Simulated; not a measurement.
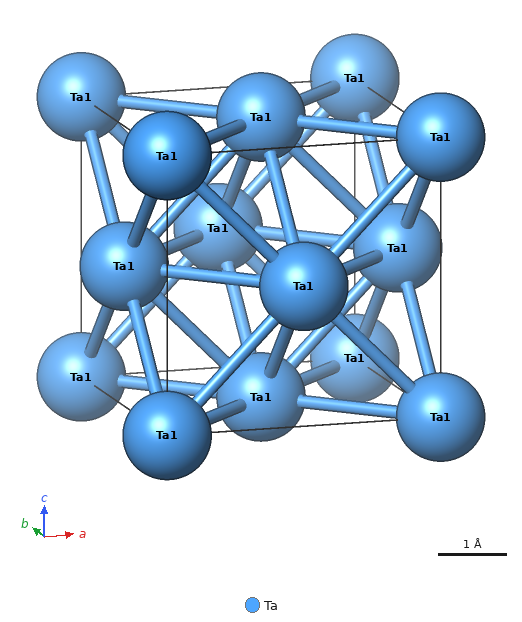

Fig. 1: The input geometry of the first run (ball-and-stick view of the cell 4 times as large as that of the calculation, set on its symmetry axes, seen slightly off an axis; atoms are numbered from 1 in the order of the input).

# What a change does: single-point calculation on Ta

System: Ta (Fm-3m, 1 atom in the cell).
Method of the first run: DFT PBE, scalar-relativistic, plane waves, PAW, no spin polarisation.

The structure derives from an entry of the Crystallography Open Database. Text and figures count atoms from 1; the logs count them from 0 in places.

## Input, the first run
```yaml
crystal:
  lattice:
    - [0.0, 2.1153594, 2.1153594]
    - [2.1153594, 0.0, 2.1153594]
    - [2.1153594, 2.1153594, 0.0]
  atoms:
    - { symbol: Ta, position: [0.0, 0.0, 0.0] }
basis:
  ecutwfc: 420
kpoints:
  mp_grid: { grid: [18, 18, 18] }
hamiltonian:
  xc: pbe
scf:
  occupations: { method: gaussian, width: 0.1 }
output:
  forces: true
  stress: true
  eigenvalues: true
  populations: true
```

Command:
```bash
dft run input.yaml --threads 1 --pin off --max-ram 1331MiB --backend cpu --events-out ev --progress --plain --runs-dir out
```

Hardware: 1 thread of an Arm (aarch64) CPU, shared host.

## Output, shortened to warnings, some set-up lines, iterations and results (the first run)
```
Basis set: ecut = 420 eV, 339 PW (Γ), exchange–correlation on 40×40×40 points (8 copies of the dense FFT grid, shifted against one another)
Symmetry: 48 space group operations
k-points: 195 of 5832
Initial density: superposition of atomic densities (neutral atoms: chi_scale 0, normalization atom), corrected by the library's trained network
[...]
SCF iter   1: F=—  HF=-9932.012288 eV  |F-HF|=—  |Δ(HF+E_count)|=         —  Δρ=2.88e-3  dr2=6.78e-4  ethr=1.77e-3  ⟨swp⟩=5.1  Hψ=12032  notcnv=0
SCF iter   2: F=—  HF=-9932.012434 eV  |F-HF|=—  |Δ(HF+E_count)|=   1.47e-4  Δρ=1.57e-3  dr2=1.72e-4  ethr=5.21e-6  ⟨swp⟩=2.6  Hψ=4759  notcnv=0
SCF iter   3: F=—  HF=-9932.012562 eV  |F-HF|=—  |Δ(HF+E_count)|=   1.28e-4  Δρ=2.12e-4  dr2=3.76e-6  ethr=1.33e-6  ⟨swp⟩=2.0  Hψ=2545  notcnv=0
SCF iter   4: F=—  HF=-9932.012557 eV  |F-HF|=—  |Δ(HF+E_count)|=   5.17e-6  Δρ=7.71e-5  dr2=3.28e-7  ethr=2.89e-8  ⟨swp⟩=2.0  Hψ=3297  notcnv=0
SCF iter   5: F=-9932.012557 eV  HF=-9932.012557 eV  |F-HF|=2.07e-8  |Δ(HF+E_count)|=   9.37e-8  Δρ=2.78e-5  dr2=6.50e-8  ethr=2.53e-9  ⟨swp⟩=2.5  Hψ=3322  notcnv=0
SCF iter   6: F=-9932.012557 eV  HF=-9932.012557 eV  |F-HF|=2.92e-9  |Δ(HF+E_count)|=   1.40e-8  Δρ=1.04e-5  dr2=7.36e-9  ethr=5.00e-10  ⟨swp⟩=3.8  Hψ=7475  notcnv=0
SCF 1 converged in 6 iterations: F = -9932.012557 eV  dr2 = 7.36e-9
SCF converged after 6 iterations
Free energy (F): -9932.012557 eV
Harris-Foulkes:  -9932.012557 eV  (|F-HF|=2.92e-9)
Internal energy: -9932.005940 eV  (E = F + TS)
E sigma→0 (E₀):  -9932.009249 eV
Entropy (-TS):   -0.006617 eV (-6.617 meV/atom)
Fermi energy:    17.976689 eV
--- Per-component energies (eV) ---
  E_band       = -117.197937
  E_kinetic    = 364.543072
  E_local      = -575.561977  (includes V_loc(G=0)·N_el)
  E_nonlocal   = 14.089068
  E_hartree    = 197.793311
  E_xc         = -217.967172
  E_vxc        = -203.374337  (∫ρ·V_xc dr)
  E_paw        = -8396.279486  (= ΣΔE_a)
  E_vpaw       = -112.480828  (= ΣTr[D̂ρ^β])
  E_aug_tail   = 0.000175  (compensation charges beyond the density's cutoff)
  E_ewald      = -1318.622931
  E_smearing   = -0.006617  (= −TS)
  E_closure    = 0.000000  (closes the sum)
  Σ components = -9932.012557   (vs F -9932.012557, Δ=0.00e0)
--- Forces (eV/Å), atoms counted from 1 ---
  atom   1  Ta    -0.00000000    -0.00000000     0.00000000
  max |Σ_I F_I| component: 2.47e-31 eV/Å
--- Stress (GPa, compression-positive) ---
       -1.029922      -0.000000       0.000000
        0.000000      -1.029922       0.000000
       -0.000000       0.000000      -1.029922
  P = ⅓ Tr σ = -1.0299 GPa (-10.299 kbar)
--- Löwdin populations: 1 site ---
  site symbol       q [e]
     0     Ta     12.8857
  spilling = 0.008792 (of n_electrons = 13.000000)
```

The input of the second run differs as follows (lines with − go, lines with + come):
```diff
-    - [0.0, 2.1153594, 2.1153594]
-    - [2.1153594, 0.0, 2.1153594]
-    - [2.1153594, 2.1153594, 0.0]
+    - [0.0, 2.0576509, 2.0576509]
+    - [2.0576509, 0.0, 2.0576509]
+    - [2.0576509, 2.0576509, 0.0]
-  xc: pbe
+  xc: lda
```

How does the second run compare with the first run?

The total energies belong to different methods, so their difference says nothing on which is more stable or more accurate. The pressure goes from −1.03 to 3.91 GPa. The volume per atom goes from 18.93 to 17.42 Å³. The functional changes from PBE to LDA. The number of SCF iterations is the same. The plane waves at Γ go from 339 to 331.

## Output, shortened to warnings, some set-up lines, iterations and results (the second run)
```
Basis set: ecut = 420 eV, 331 PW (Γ)
Symmetry: 48 space group operations
k-points: 195 of 5832
Initial density: superposition of atomic densities (neutral atoms: chi_scale 0, normalization atom), corrected by the library's trained network
[...]
SCF iter   1: F=—  HF=-9682.320189 eV  |F-HF|=—  |Δ(HF+E_count)|=         —  Δρ=4.59e-3  dr2=2.85e-3  ethr=1.77e-3  ⟨swp⟩=5.2  Hψ=12094  notcnv=0
SCF iter   2: F=—  HF=-9682.319296 eV  |F-HF|=—  |Δ(HF+E_count)|=   8.93e-4  Δρ=1.93e-3  dr2=2.79e-4  ethr=2.19e-5  ⟨swp⟩=1.6  Hψ=3934  notcnv=0  defer=1
SCF iter   3: F=—  HF=-9682.319308 eV  |F-HF|=—  |Δ(HF+E_count)|=   1.26e-5  Δρ=4.71e-4  dr2=1.10e-5  ethr=2.15e-6  ⟨swp⟩=1.6  Hψ=2219  notcnv=0  defer=1
SCF iter   4: F=—  HF=-9682.319312 eV  |F-HF|=—  |Δ(HF+E_count)|=   3.70e-6  Δρ=2.62e-5  dr2=3.58e-8  ethr=8.44e-8  ⟨swp⟩=1.2  Hψ=2147  notcnv=0  defer=1
SCF iter   5: F=-9682.319312 eV  HF=-9682.319312 eV  |F-HF|=6.17e-10  |Δ(HF+E_count)|=   1.87e-8  Δρ=2.37e-6  dr2=7.69e-10  ethr=2.75e-10  ⟨swp⟩=2.2  Hψ=2720  notcnv=0  …
SCF iter   6: F=-9682.319312 eV  HF=-9682.319312 eV  |F-HF|=0.00e0  |Δ(HF+E_count)|=  3.33e-10  Δρ=3.35e-7  dr2=7.17e-12  ethr=5.91e-12  ⟨swp⟩=2.2  Hψ=6895  notcnv=0
SCF 1 converged in 6 iterations: F = -9682.319312 eV  dr2 = 7.17e-12
SCF converged after 6 iterations
Free energy (F): -9682.319312 eV
Harris-Foulkes:  -9682.319312 eV  (|F-HF|=0.00e0)
Internal energy: -9682.313165 eV  (E = F + TS)
E sigma→0 (E₀):  -9682.316238 eV
Entropy (-TS):   -0.006147 eV (-6.147 meV/atom)
Fermi energy:    19.415327 eV
--- Per-component energies (eV) ---
  E_band       = -97.901781
  E_kinetic    = 367.829171
  E_local      = -534.782101  (includes V_loc(G=0)·N_el)
  E_nonlocal   = 20.800112
  E_hartree    = 185.543817
  E_xc         = -217.319569
  E_vxc        = -204.685998  (∫ρ·V_xc dr)
  E_paw        = -8149.038837  (= ΣΔE_a)
  E_vpaw       = -118.150746  (= ΣTr[D̂ρ^β])
  E_aug_tail   = 0.000128  (compensation charges beyond the density's cutoff)
  E_ewald      = -1355.604788
  E_core_change = 0.258903  (= ΣΔE_core)
  E_smearing   = -0.006147  (= −TS)
  E_closure    = 0.000000  (closes the sum)
  Σ components = -9682.319312   (vs F -9682.319312, Δ=0.00e0)
--- Forces (eV/Å), atoms counted from 1 ---
  atom   1  Ta    -0.00000000     0.00000000    -0.00000000
  max |Σ_I F_I| component: 1.07e-31 eV/Å
--- Stress (GPa, compression-positive) ---
        3.914365       0.000000       0.000000
       -0.000000       3.914365      -0.000000
        0.000000      -0.000000       3.914365
  P = ⅓ Tr σ = 3.9144 GPa (39.144 kbar)
--- Löwdin populations: 1 site ---
  site symbol       q [e]
     0     Ta     12.9163
  spilling = 0.006435 (of n_electrons = 13.000000)
```

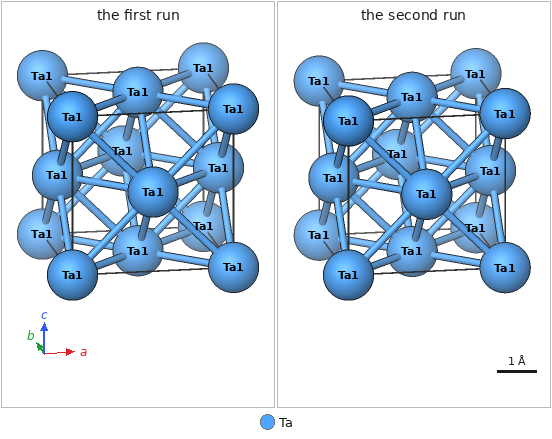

Fig. 2: The two input geometries at one scale (ball-and-stick view of the cell 4 times as large as that of the calculation, set on its symmetry axes, seen slightly off an axis). The atoms keep their places relative to the cell (all moves are under 0.005 Å). The volume changes by −8.0 %, with a = b = c 4.231 → 4.115 Å (−2.7 %). Among the contacts that change: Ta1–Ta1 2.992 → 2.910 Å.

## The two runs side by side

| quantity | the first run | the second run |
| --- | --- | --- |
| outcome | converged | converged |
| free energy per atom (eV) | −9932.0126 | −9682.3193 |
| energy per atom, smearing taken to zero (eV) | −9932.0092 | −9682.3162 |
| gap on the mesh (eV) | 0.00 | 0.00 |
| pressure (GPa) | −1.03 | 3.91 |
| volume per atom (Å³) | 18.93 | 17.42 |
| largest force (eV/Å) | 0.000 | 0.000 |
| SCF iterations | 6 | 6 |
| irreducible k-points | 195 | 195 |
| plane waves at Γ | 339 | 331 |
| wall time (shared host) | 3.7 s | 3.1 s |

For both runs: Spin–orbit coupling is left out, which matters for Ta.
